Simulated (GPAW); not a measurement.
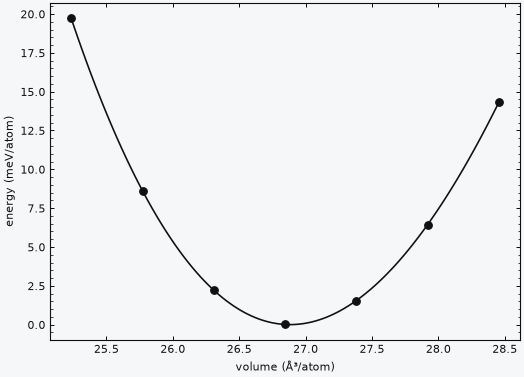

The plot gives the computed energy against volume.

Computed with GPAW 26.7.0: PAW DFT in plane waves, on a grid or in atomic orbitals, no spin polarisation; energies at scaled volumes of the given cell, shape and fractions fixed, counted from the fit's minimum, third-order Birch-Murnaghan fit. Level: PBEsol.

Q: For which of these solids was it computed?
A. GaSe, R3m (No. 160)
B. BaH₂, P6_3/mmc (No. 194)
C. ZrSe₂, P-3m1 (No. 164)
D. MgSe, Fm-3m (No. 225)

A: A, GaSe: energy from 0.01 meV/atom to 19.73 meV/atom, V0 26.88 Å³/atom, B0 55.5 GPa. The others give: ZrSe₂, energy from 0.06 meV/atom to 34.78 meV/atom, V0 25.35 Å³/atom, B0 81.6 GPa; MgSe, energy from 0.00 meV/atom to 16.53 meV/atom, V0 20.25 Å³/atom, B0 65.1 GPa; BaH₂, energy from 0.07 meV/atom to 23.49 meV/atom, V0 16.46 Å³/atom, B0 37.7 GPa.

For BaH₂, limits of the calculation: the atomic fractions, and in a volume scan the shape, are frozen while scaling, which makes layered, chain and framework solids too stiff.

For GaSe, limits of the calculation: the atomic fractions, and in a volume scan the shape, are frozen while scaling, which makes layered, chain and framework solids too stiff.

For ZrSe₂, limits of the calculation: the atomic fractions, and in a volume scan the shape, are frozen while scaling, which makes layered, chain and framework solids too stiff.

Run times: 4 timed runs behind this (PBEsol equation of state; inputs of 2 to 6 atoms) took 66 s to 26 min of wall time each, on 1 to 4 threads or MPI ranks of various AMD EPYC, Arm Neoverse and Intel Xeon processors. The hosts were shared, so the times are rough.
